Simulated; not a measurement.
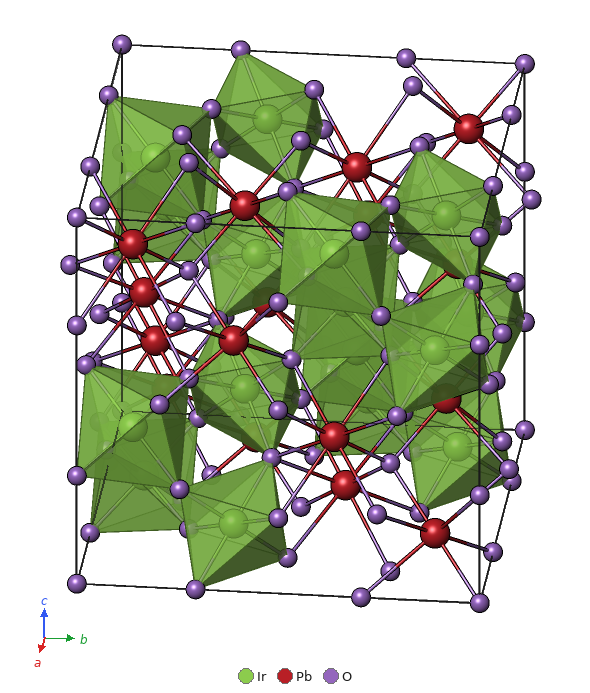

This polyhedral model is shown from a general direction. One conventional unit cell is framed, with atoms on its boundary repeated. A few atoms beyond the faces are included.

The material is Ir2Pb2O7. Space group: Fd-3m (No. 227). Lattice: face-centred cubic. The cell has 88 atoms, namely 16 Ir, 16 Pb, 56 O. The polyhedra are IrO6 octahedra; they share corners. Each Ir has six O in a distorted octahedral arrangement. Pb is linked to eight O in a distorted cubic arrangement. O takes two kinds of site: 48f with two Ir and two Pb in a distorted tetrahedral arrangement; 8a with four Pb in a tetrahedral arrangement. The bonds build a three-dimensional framework.

The model was built from a structure listed in the Materials Project. Earlier steps of the study may have refined or changed the cell and positions. The program was used for an electronic-structure calculation on it.

The run behind this (22 atoms in its input) took 42 s of wall time on 4 threads of Arm Neoverse N1, with a peak memory of 1.9 GiB. The host was shared, and the program was a development build.
